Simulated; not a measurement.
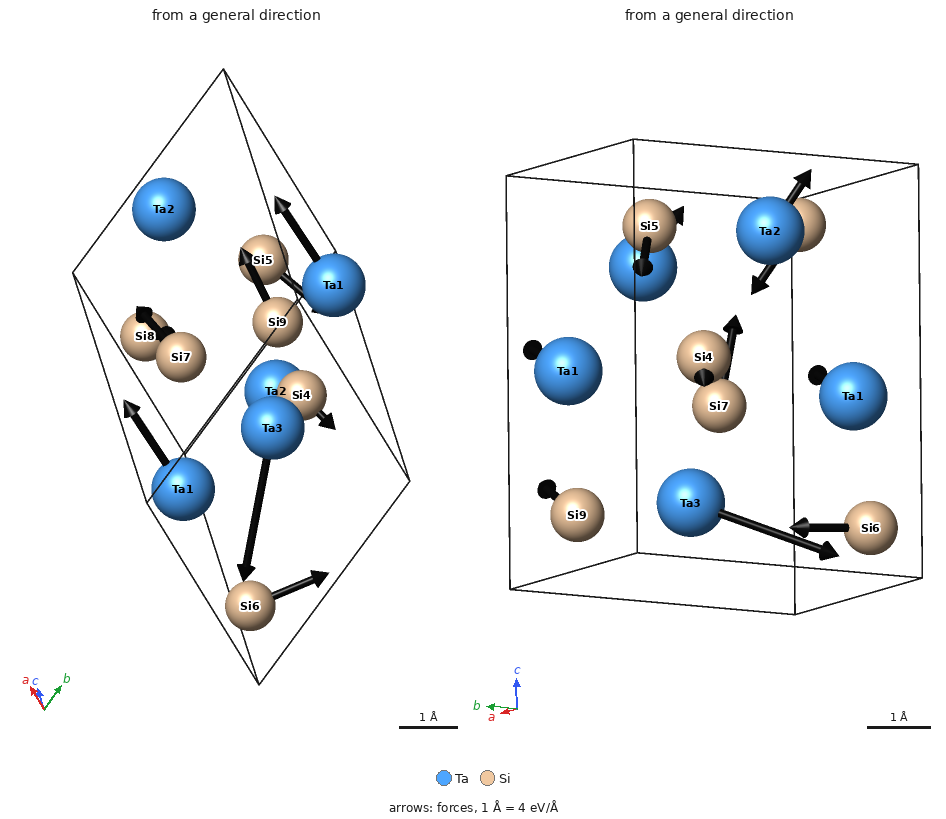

Structure drawing (spheres-only), viewed from two general directions. The edges of the cell (the run's own, in a reduced setting) are marked. The arrows are the computed forces on the atoms.

System: TaSi$_{2}$. Run with DFT PBE, scalar-relativistic, plane waves, PAW and these settings: a 420 eV plane-wave basis, k-points about 0.18 Å⁻¹ apart, Gaussian smearing of 0.15 eV, no spin polarisation.

Are the forces small enough to call this converged?

No. The atoms still feel forces of up to about 9 eV/Å, far above a usual threshold of 0.01 to 0.03 eV/Å.

Where does the largest force act?

Ta3, about 9 eV/Å.

The structure comes from a structure as deposited in the Crystallography Open Database. The cell was then strained or its atoms displaced on purpose. It was run through an electronic-structure code as a DFT input.

The PBE single point behind this (9 atoms in its input) needed 38 s of wall time on 2 threads (processor not recorded). The program was a development build.
